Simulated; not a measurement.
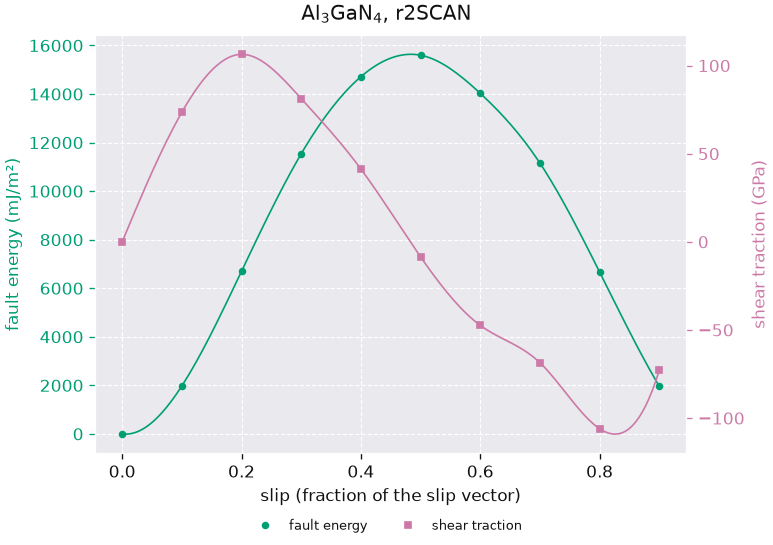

The plot gives the computed fault energy and shear traction against slip for Al₃GaN₄, space group Pm (No. 6).

Starting cell:
```xyz
16
Lattice="-5.0381 0.0000 -0.0001 0.0000 -3.1249 0.0000 -0.0066 0.0000 10.8208" Properties=species:S:1:pos:R:3 pbc="T T T"
Al   -2.5226   -1.5625    7.6641
Al   -2.5193   -1.5625    2.2537
Al   -5.0350   -1.5625    0.4555
Al   -5.0383   -1.5625    5.8659
Al   -5.0382   -3.1249    8.5535
Al   -5.0349   -3.1249    3.1431
Ga   -2.5279   -3.1249   10.3636
Ga   -2.5246   -3.1249    4.9532
N    -4.4866   -3.1249   10.3642
N    -4.4833   -3.1249    4.9538
N    -4.4247   -1.5625    7.6634
N    -4.4214   -1.5625    2.2530
N    -1.8875   -1.5625    0.4868
N    -1.8908   -1.5625    5.8972
N    -1.9025   -3.1249    8.5222
N    -1.8992   -3.1249    3.1118
```

Method: rigid slide of a crystal across a plane by tilting cell vector c, one fault a cell, unrelaxed, by plane-wave density functional theory with PAW datasets, free energies less that of the undisturbed cell; scalar-relativistic. Level: r2SCAN, no spin polarisation.

- wave cutoff: 500 eV
- k mesh: 5×7×2
- occupations: Gaussian
- smearing width: 0.05 eV
- k shift: (0, 0, 0) (mesh steps)
- start: relaxed
- height of the cut: 0 (fraction of cell vector c)
- slip vector: (1, 0) (multiples of cell vectors a and b)

**How high is the barrier to slip, and is there a metastable fault?**

The highest fault energy among the points, a lower bound to the barrier to rigid slip along this vector, is 15600 mJ/m² at slip 0.5; no local minimum, hence no metastable fault, shows among the points.

**Read off the course of the shear traction.**

It goes from 0 GPa at slip 0.0 to −73 GPa at 0.9, not monotonically, with a high of 106 GPa at 0.2 and a low of −106 GPa at 0.8.

Limits of the calculation: odd k mesh can miss points on the zone edge.

The computed values:

| slip (fraction of the slip vector) | fault energy (mJ/m²) | shear traction (GPa) |
| --- | --- | --- |
| 0.0 | 0.0 | 0 |
| 0.1 | 1977.0 | 74 |
| 0.2 | 6700.7 | 106 |
| 0.3 | 11540.7 | 81 |
| 0.4 | 14714.3 | 41 |
| 0.5 | 15598.9 | −9 |
| 0.6 | 14028.7 | −47 |
| 0.7 | 11154.6 | −69 |
| 0.8 | 6667.1 | −106 |
| 0.9 | 1959.5 | −73 |

Cost: 10 of the runs behind this (r2SCAN single point; inputs of 16 atoms) took 25 to 37 s of wall time each (median 28 s), on 2 threads of Arm Neoverse V1. Launch command: `dft run input.yaml --threads 2 --pin off --max-ram 5120MiB --backend cpu --events-out ev --progress --plain --runs-dir out`. The hosts were shared, so the times are rough. The program was a development build.
